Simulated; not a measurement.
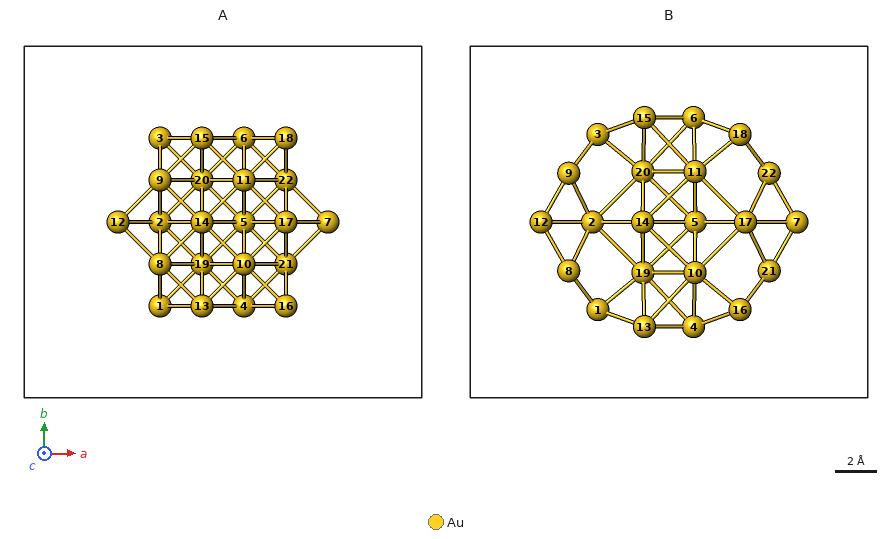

Two geometries of a wire of composition Au, drawn at one scale. One is the start of a relaxation, the other its converged end. Style: ball-and-stick. Shown: the 2 repeat of the cell, with the vacuum cut short (origin shifted), along the c axis.

These are results of DFT PBE, scalar-relativistic, plane waves, PAW, not measurements. Set-up: plane-wave cutoff 420 eV; k-point mesh 1 × 1 × 13; occupations gaussian; smearing width 0.05 eV; no spin polarisation; cell relaxed at fixed a, b, alpha, beta, gamma; force threshold 0.02 eV/Å; at most 45 steps.

### Which geometry has the lower energy?

Structure B is the relaxed one. Case: wire along [0 0 1], 22 atoms a period. The energy falls by 3.762 eV per cell of the calculation in 18 accepted moves (21 points after the start). Largest force component: 1.2 eV/Å at the start, 0.004 eV/Å at the end. The line search rejected the trial steps at points 10, 16 of the run, counted from 0. At 1 point the geometry stayed and the basis and grid were re-selected for the new cell (energy shift of 21.4 meV per cell of the calculation at most each time). The largest moves relative to the centre of the atoms, 1.88 Å, are those of Au8, Au9, Au21 and Au22. Along the periodic axis the drawn cell goes c 8.316 → 5.532 Å (−33.5 %). Near-neighbour distances that change, for instance: Au4–Au21 2.940 → 4.658 Å, Au5–Au21 2.940 → 4.389 Å, Au10–Au10 4.158 → 2.766 Å, Au10–Au21 2.940 → 3.930 Å. Bond angles that change, for instance: Au17–Au22–Au18 180.0° → 125.5°, Au9–Au3–Au15 60.0° → 112.8°, Au10–Au4–Au16 120.0° → 86.6°.

Timing: the PBE cell relaxation behind this (22 atoms in its input) took 29 min of wall time on 4 threads of Intel Xeon Platinum 8259CL (Skylake/Cascade Lake), with a peak memory of 6.4 GiB. Command: `dft run input.yaml --threads 4 --pin off --max-ram 11264MiB --backend cpu --events-out ev --progress --plain --runs-dir out`. The host was shared, and the program was a development build.
